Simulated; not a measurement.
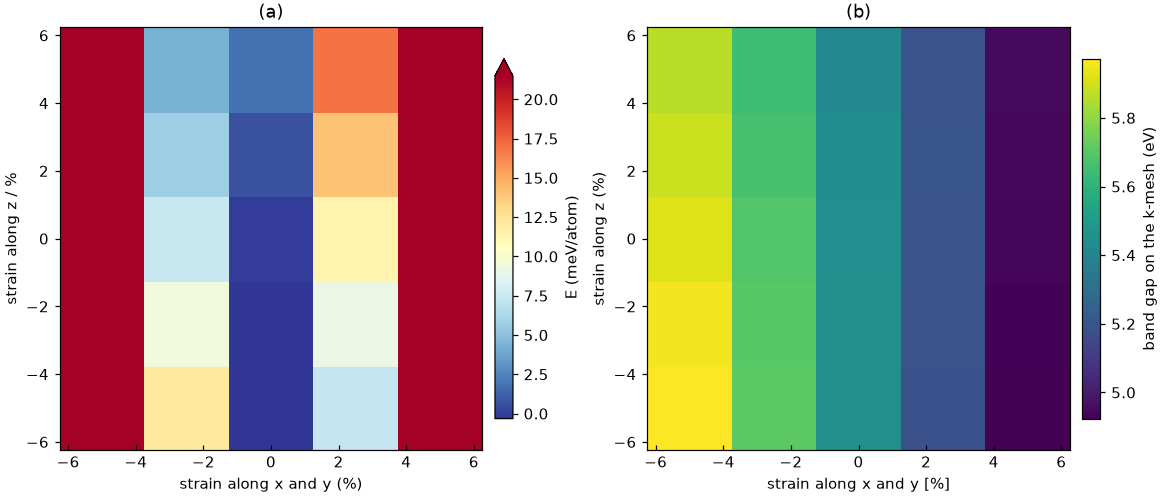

H₃ClO (R3m, No. 160; 5 atoms in the cell). 
- The cell is strained homogeneously, by one strain along x and y and another along z, with fractional coordinates fixed (x along [1 0 0], z along [0 0 1] of the conventional cell).
- First axis: strain along x and y. Second axis: strain along z.
- Grid: 5 × 5 points.
- Energies are in meV/atom, from the unstrained cell.
- The reference cell is the one listed in the database, not relaxed at this level.
- These are results of DFT PBEsol, scalar-relativistic, plane waves, PAW, not measurements. Settings: cutoff 420 eV, k-mesh 6×6×6, gaussian smearing 0.05 eV, no spin polarisation.

Panel (a) is the energy and panel (b) the computed band gap on the k-mesh on the same grid.

The picture shows one coloured cell a grid point, one colour for all values above the top of the scale.

How does the band gap on the k-mesh vary over the map, and what is it at the lowest grid point?

Answer. It runs from 4.92 eV at strain along x and y = 5.0 %, strain along z = −5.0 % to 5.97 eV at strain along x and y = −5.0 %, strain along z = −5.0 %. At the lowest grid point, strain along x and y = 0.0 %, strain along z = −2.5 %, it is 5.44 eV.
